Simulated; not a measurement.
System: HRh.

Input file:

```
crystal:
  lattice:
    - [0.0, 2.0124788818, 2.0124788818]
    - [2.0124788818, 0.0, 2.0124788818]
    - [2.0124788818, 2.0124788818, 0.0]
  atoms:
    - { symbol: H, position: [0.5, 0.5, 0.5] }
    - { symbol: Rh, position: [0.0, 0.0, 0.0], spin: -1.0 }
magnetization:
  spin_polarized: true
kpoints:
  mp_grid: { grid: [12, 12, 12] }
scf:
  occupations: { method: fermi_dirac, width: 0.05 }
  lower_state_search: "off"
hamiltonian:
  xc: lda
  pseudopotentials: { kind: paw }
output:
  forces: true
  stress: true
  eigenvalues: true
  write_density: true
  write_potential: true
  elf: true
  volumetric_format: npy
```

Command:

```sh
dft run input.yaml --threads 2 --pin off --max-ram 3072MiB --backend cpu --events-out ev --progress --plain --runs-dir out
```

Below, planes, directions and counts refer to the conventional cell (a = 4.02 Å, b = 4.02 Å, c = 4.02 Å, α = 90.00°, β = 90.00°, γ = 90.00°).

Space group Fm-3m; a cell that goes back to a database of computed crystals (as listed there, or changed since), not necessarily the ambient phase; computed pressure about −11 GPa in this cell; the program warned that a starting moment wasn't kept; spin-polarised, but the moments vanished.

The calculation used DFT, LDA, PAW with the program's default frozen-core files, scalar-relativistic.

> Predict the valence pseudo-density and electron localisation function between the atoms.

Rh–H (2.01 Å): the density is about 0.7 e/Å³ at the midpoint; the ELF climbs to about 0.95 towards the hydrogen.

> Metal or insulator at this level of theory?

It is gapless in this calculation (a metal or semimetal).

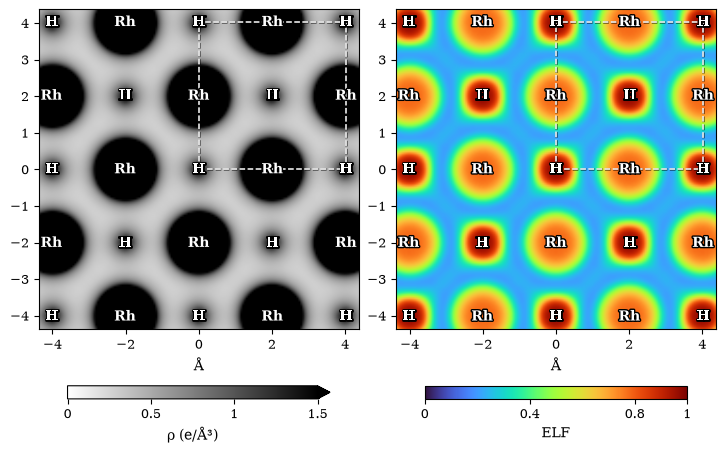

Computed valence pseudo-density and electron localisation function on the (001) plane of the conventional cell, in this order. 

The run behind this (2 atoms in its input) needed 1.9 s on 2 threads of Intel Xeon 6975P-C (Granite Rapids), with a peak memory of 0.33 GiB. The host was shared, and the program was a development build.
